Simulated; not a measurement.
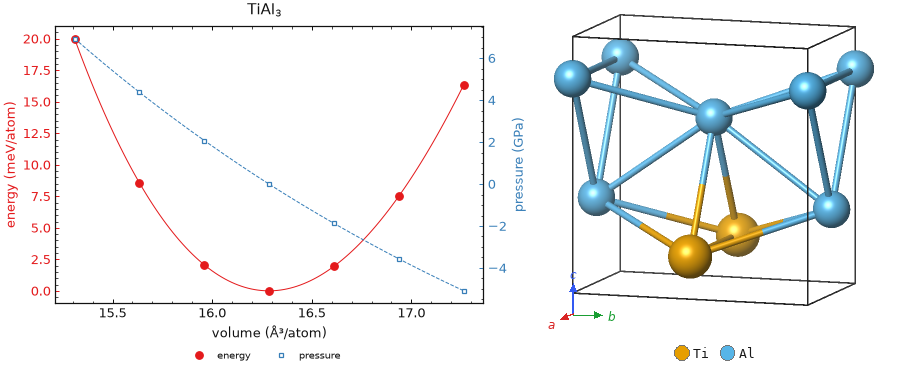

Energy and pressure against volume for TiAl₃, space group Pmm2 (No. 25). The conventional cell is drawn beside the plot.

A third-order Birch–Murnaghan fit gives V0 = 16.29 Å³/atom, B0 = 98.6 GPa and B′ = 4.2. The energy is 20.01 meV/atom at volume 15.31 Å³/atom and 16.36 meV/atom at 17.26 Å³/atom; the lowest computed point is at volume 16.29 Å³/atom (0.00 meV/atom), and no other minimum shows. The pressure falls from 6.93 GPa at volume 15.31 Å³/atom to −5.09 GPa at 17.26 Å³/atom, and changes sign near 16.29 Å³/atom.

How it was computed, with an electronic-structure code: plane-wave DFT, no spin polarisation; energies at scaled volumes of the given cell, shape and fractions fixed, counted from the fit's minimum, third-order Birch-Murnaghan fit. Level: PBE.

k mesh 9×6×6; occupations Fermi–Dirac; smearing width 0.05 eV; potentials built-in PAW; wave cutoff 420 eV; density cutoff 1680 eV.

Cell as given: a = 2.840 Å, b = 4.681 Å, c = 4.901 Å, α = 90.00°, β = 90.00°, γ = 90.00°; 4 atoms.

Caveats: the atomic fractions, and in a volume scan the shape, are frozen while scaling, which makes layered, chain and framework solids too stiff.

Run time: the PBE equation of state behind this (4 atoms in its input) took 41 s on 2 threads of Intel Xeon at 2.5 GHz (Skylake/Cascade Lake). The host was shared with other jobs. The program was a development build.
